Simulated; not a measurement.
System: PdRh, space group R-3m (No. 166).

Starting cell:
```cif
data_structure
_symmetry_space_group_name_H-M 'P 1'
_symmetry_Int_Tables_number 1
_cell_length_a 4.7690
_cell_length_b 4.7690
_cell_length_c 4.7690
_cell_angle_alpha 33.620
_cell_angle_beta 33.620
_cell_angle_gamma 33.620
_cell_volume 29.62
loop_
_atom_site_label
_atom_site_type_symbol
_atom_site_fract_x
_atom_site_fract_y
_atom_site_fract_z
_atom_site_occupancy
Pd1 Pd 0.00000 0.00000 0.00000 1
Rh1 Rh 0.50000 0.50000 0.50000 1
```

Calculation: plane-wave DFT, no spin polarisation; energies at scaled volumes of the given cell, shape and fractions fixed, counted from the fit's minimum, third-order Birch-Murnaghan fit. Level: PBEsol.

k mesh 11×11×11; occupations Fermi–Dirac; smearing width 0.05 eV; potentials built-in PAW; wave cutoff 420 eV; density cutoff 1680 eV.

Predict the energy and pressure against volume. The volume takes the values 13.92, 14.22, 14.51, 14.81, 15.11, 15.40, 15.70 Å³/atom.

A third-order Birch–Murnaghan fit gives V0 = 14.02 Å³/atom, B0 = 248 GPa and B′ = 5.3. The energy rises from 1 meV/atom at volume 13.92 Å³/atom to 122 meV/atom at 15.70 Å³/atom. The pressure falls from 1.79 GPa at volume 13.92 Å³/atom to −20.67 GPa at 15.70 Å³/atom, and changes sign near 14.03 Å³/atom.

```
volume (Å³/atom)  energy (meV/atom)  pressure (GPa)
           13.92                  1            1.79
           14.22                  2           -3.32
           14.51                 12           -7.80
           14.81                 31          -11.71
           15.11                 55          -15.12
           15.40                 86          -18.09
           15.70                122          -20.67
```

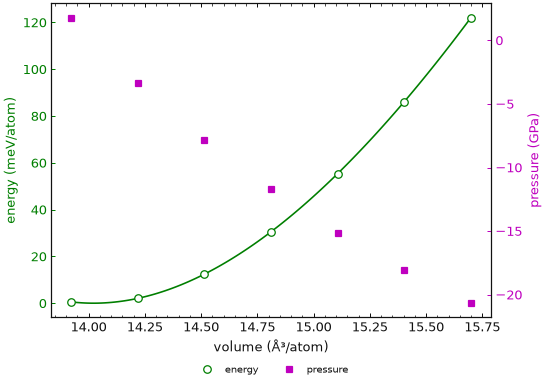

Keep in mind: the atomic fractions, and in a volume scan the shape, are frozen while scaling, which makes layered, chain and framework solids too stiff.

Cost: a run of the PBEsol equation of state behind this (2 atoms in its input) needed 32 s of wall time on one thread of Intel Xeon at 2.3 GHz. The host was shared with other jobs. The program was a development build.
